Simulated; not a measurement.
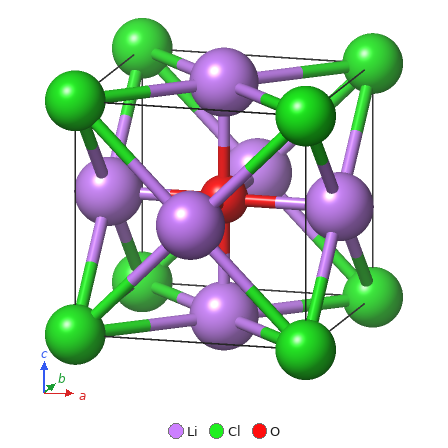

System: Li₃ClO, space group Pm-3m (No. 221). The picture shows the cell.

Starting cell:
```xyz
5
Lattice="3.8402 0.0000 0.0000 0.0000 3.8402 0.0000 0.0000 0.0000 3.8402" Properties=species:S:1:pos:R:3 pbc="T T T"
Li    0.0000    1.9201    1.9201
Li    1.9201    0.0000    1.9201
Li    1.9201    1.9201    0.0000
Cl    0.0000    0.0000    0.0000
O     1.9201    1.9201    1.9201
```

Method: Born effective charges by linear response at the zone centre, in units of the proton charge, Cartesian axes of the given cell; DFT, PBEsol, plane waves, PAW. Level: PBEsol, no spin polarisation.

| setting | value |
| --- | --- |
| periodic directions | 3 |
| potentials | PAW |
| wave cutoff | 420 eV |
| k mesh | 6×6×6 |

What does the calculation give for the mean Born effective charge of each atom? The cases: Li 1; Li 2; Li 3; Cl; O.

The largest in size is that of O, −2.02 e, and the charges add up to 0.00 e. Li 1, Li 2 and Li 3 are equally anisotropic; for Li 1: its diagonal components run from 0.99 to 1.15 e.

| atom | mean Born effective charge (e) | Born charge xx (e) | Born charge zz (e) |
| --- | --- | --- | --- |
| Li 1 | 1.10 | 0.994 | 1.146 |
| Li 2 | 1.10 | 1.146 | 1.146 |
| Li 3 | 1.10 | 1.146 | 0.994 |
| Cl | −1.27 | −1.266 | −1.266 |
| O | −2.02 | −2.021 | −2.021 |

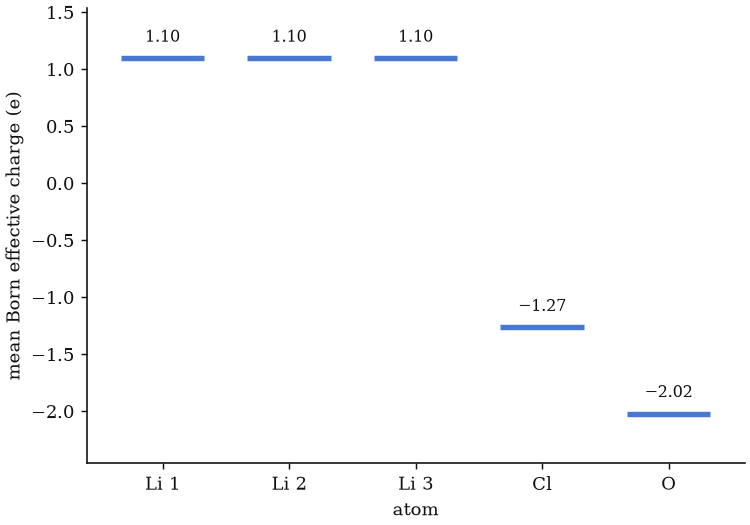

Run time: the PBEsol phonon run behind this took 15 s (wall time) on 4 threads of Intel Xeon Platinum 8375C (Ice Lake), with a peak memory of 0.66 GiB. The command was `dft run input.yaml --threads 4 --pin off --max-ram 5529MiB --backend cpu --events-out ev --progress --plain --runs-dir out`. The host was shared, so the time is rough. The program was a development build.
